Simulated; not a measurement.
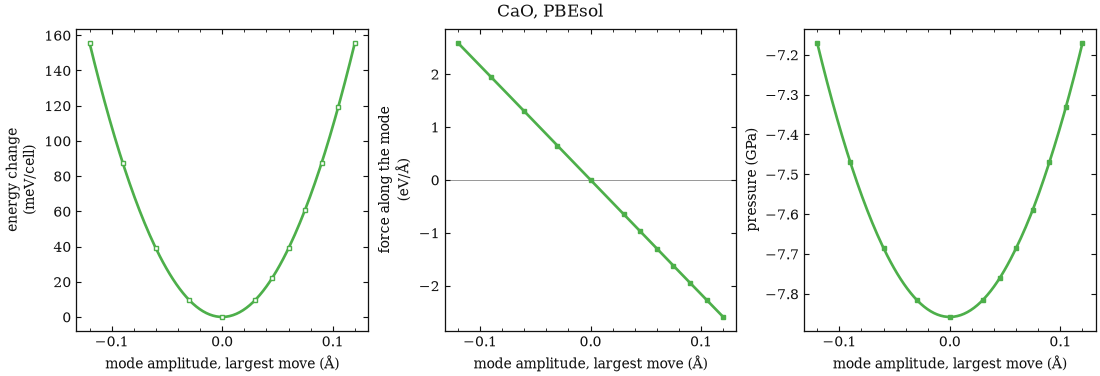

The picture above shows the energy change, force along the mode and pressure against mode amplitude for CaO, space group Fm-3m (No. 225).

Structure:
```xyz
4
Lattice="0.0000 -2.4490 -2.4490 -2.4490 0.0000 -2.4490 2.4490 2.4490 -4.8980" Properties=species:S:1:pos:R:3 pbc="T T T"
Ca    0.0000    0.0000   -4.8980
Ca    0.0000    0.0000    0.0000
O     0.0000    0.0000   -7.3470
O     0.0000    0.0000   -2.4490
```

Displacement pattern for amplitude 1 (x, y, z for each atom, in the order of the cell):
| atom | x | y | z |
| --- | --- | --- | --- |
| Ca1 | 0.00 | 0.00 | 0.00 |
| Ca2 | 0.00 | 0.00 | 0.00 |
| O3 | 0.58 | 0.58 | −0.58 |
| O4 | −0.58 | −0.58 | 0.58 |

Method: a normal mode of the cell frozen into a crystal at growing amplitude, by plane-wave density functional theory with PAW datasets, free energies less that of the undisturbed cell, pressure positive in compression; scalar-relativistic. Level: PBEsol, no spin polarisation.

| setting | value |
| --- | --- |
| wave cutoff | 420 eV |
| k mesh | 9×9×8 |
| occupations | Gaussian |
| smearing width | 0.05 eV |
| k shift | (0, 0, 0) (mesh steps) |
| start | as given |

The points at mode amplitude −0.09, −0.03, 0.06 and 0.12 follow from computed ones by symmetry.

> Is the given structure stable along this path?

Yes: the energy rises on both sides of the starting structure, which is therefore a minimum along this path.

> What does the force along the mode do across the range?

It falls from 2.59 eV/Å at mode amplitude −0.120 Å to −2.59 eV/Å at 0.120 Å, and changes sign near 0.000 Å.

Caveats: odd k mesh can miss points on the zone edge; reference crystal is not relaxed.

Timing: 8 of the runs behind this (PBEsol single point; inputs of 4 atoms) took 7.3 to 10 s of wall time each (median 8.7 s), on 2 threads (processor not recorded). Launch command: `dft run input.yaml --threads 2 --pin off --max-ram 2560MiB --backend cpu --events-out ev --progress --plain --runs-dir out`. The program was a development build.
